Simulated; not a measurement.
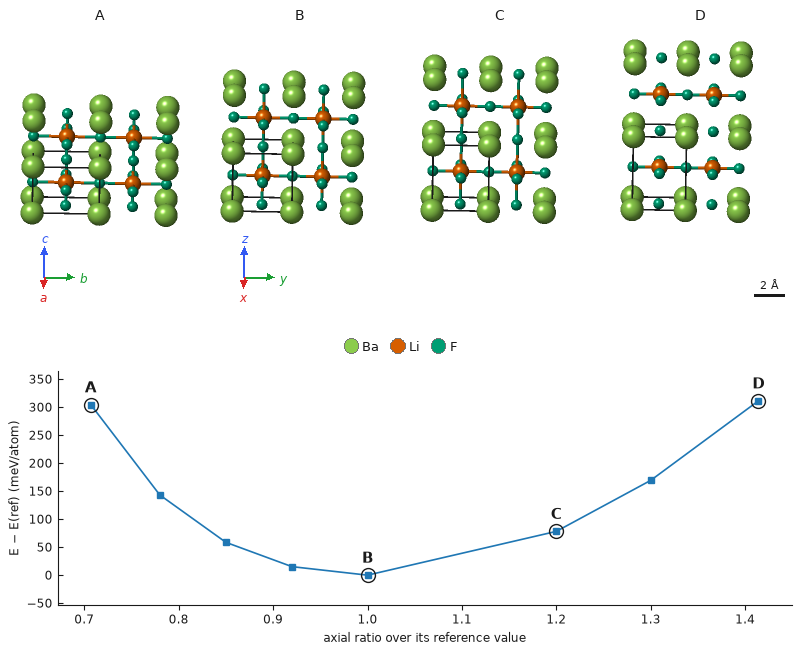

Energy scan for a crystal of BaLiF3 (Pm-3m), in which the ratio of the cell's length along z to its lengths across, counted as 1 for the reference, is changed at fixed volume (a tetragonal or Bain path), with the atoms kept at their fractional coordinates. x, y and z are the Cartesian axes of the input. The lettered frames are marked on the plot. The picture is a ball-and-stick view of the cell of the calculation, repeated 1 × 2 × 2 with one cell outlined, seen along the a axis, with a slight tilt.

All numbers below come from DFT PBEsol, scalar-relativistic, plane waves, PAW. Set-up: plane-wave cutoff 420 eV; k-point mesh 6 × 6 × 6; occupations gaussian; smearing width 0.05 eV; no spin polarisation. Energies (free energies at the smearing named) are counted from the cell as listed in its source, which wasn't relaxed.

**Describe the profile.**

Of the computed points the lowest is at the relative ratio 1.00, 0 meV/atom. The end points stand at 304 meV/atom (0.707) and 311 meV/atom (1.414). The unrelaxed reference is under a pressure of −1.7 GPa. The distortion takes the space group from Pm-3m to P4/mmm. At the relative ratio 1.414 the cell of the drawing goes a 3.989 → 3.554 Å, b 3.989 → 3.554 Å, c 3.989 → 5.025 Å.

The computed points:

```tsv
axial ratio over its reference value	E − E(ref) (meV/atom)
0.707	304
0.780	143
0.850	59
0.920	15
1.000	0
1.200	78
1.300	169
1.414	311
```

Timing: 8 of the runs behind this (PBEsol single point; inputs of 5 atoms) took 2.1 to 4.2 s of wall time each (median 3.7 s), on one thread (processor not recorded). The program was a development build.
